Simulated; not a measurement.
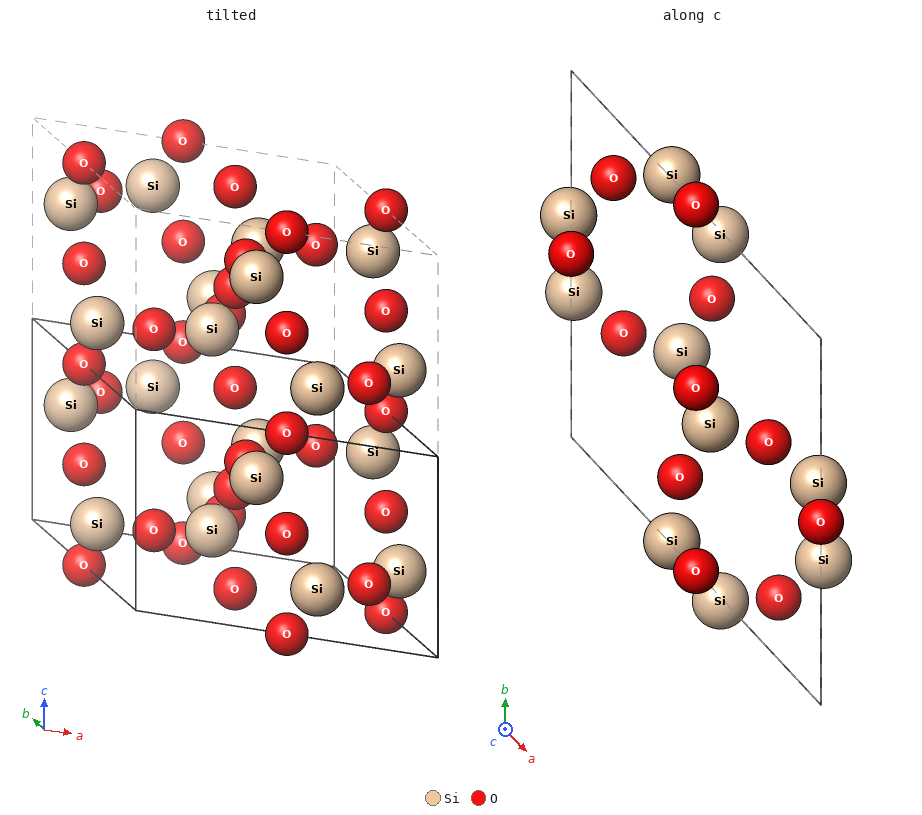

Spheres-only representation of a periodic structure, projected slightly off an axis and along the c axis. Solid lines give the simulation cell, repeated here 1×1×2 times.

Input used:
```yaml
crystal:
  lattice:
    - [3.2005879154, -8.1284566593, 0.0]
    - [3.2005879154, 8.1284566593, 0.0]
    - [0.0, 0.0, 5.2514179063]
  atoms:
    - { symbol: Si, position: [0.0102808395, 0.4026121463, 0.25] }
    - { symbol: Si, position: [0.4026121463, 0.0102808395, 0.75] }
    - { symbol: Si, position: [0.5973878537, 0.9897191605, 0.25] }
    - { symbol: Si, position: [0.9897191605, 0.5973878537, 0.75] }
    - { symbol: Si, position: [0.4430221731, 0.5569778269, 0.25] }
    - { symbol: Si, position: [0.5569778269, 0.4430221731, 0.75] }
    - { symbol: O, position: [0.0, 0.5, 0.5] }
    - { symbol: O, position: [0.5, 0.0, 0.5] }
    - { symbol: O, position: [0.5, 0.0, 0.0] }
    - { symbol: O, position: [0.0, 0.5, 0.0] }
    - { symbol: O, position: [0.2099831976, 0.4362740928, 0.25] }
    - { symbol: O, position: [0.4362740928, 0.2099831976, 0.75] }
    - { symbol: O, position: [0.5637259072, 0.7900168024, 0.25] }
    - { symbol: O, position: [0.7900168024, 0.5637259072, 0.75] }
    - { symbol: O, position: [0.8307346196, 0.1692653804, 0.25] }
    - { symbol: O, position: [0.1692653804, 0.8307346196, 0.75] }
    - { symbol: O, position: [0.5, 0.5, 0.0] }
    - { symbol: O, position: [0.5, 0.5, 0.5] }
basis:
  ecutwfc: 420
kpoints:
  mp_grid: { grid: [4, 4, 4] }
hamiltonian:
  xc: pbesol
scf:
  occupations: { method: gaussian, width: 0.05 }
output:
  forces: true
  stress: true
  eigenvalues: true
```
Run as:
```sh
dft run input.yaml --threads 4 --pin off --max-ram 9216MiB --backend cpu --events-out ev --progress --plain --runs-dir out
```

Computational set-up: unnamed code, DFT PBEsol, scalar-relativistic, plane waves, PAW, a basis cut at 420 eV, Brillouin-zone sampling on a 4×4×4 mesh, Gaussian smearing of 0.05 eV, no spin polarisation.

### Is it conducting or gapped at this level?

An insulator at this level, with a gap of 5.28 eV on the k-mesh (the true edges may lie between mesh points, so the gap can be somewhat smaller).

### What pressure does the calculation give for this cell?

The computed pressure is 35.8 GPa (compressed: it would expand). The stress isn't hydrostatic: its largest component is 79.0 GPa in size.

The structure comes from a structure listed in the Materials Project. The cell was then strained or its atoms displaced on purpose. It was run through an electronic-structure code as a DFT input.

At this level of theory the run's own cell isn't at rest (compressed, at 36 GPa and forces up to 12.8 eV/Å), so its distances can differ from those at equilibrium, the more so the softer the solid.

The PBEsol single point behind this (18 atoms in its input) took 7.2 s on 4 threads of Arm Neoverse V2, with a peak memory of 0.87 GiB. The host was shared with other jobs. The program was a development build.
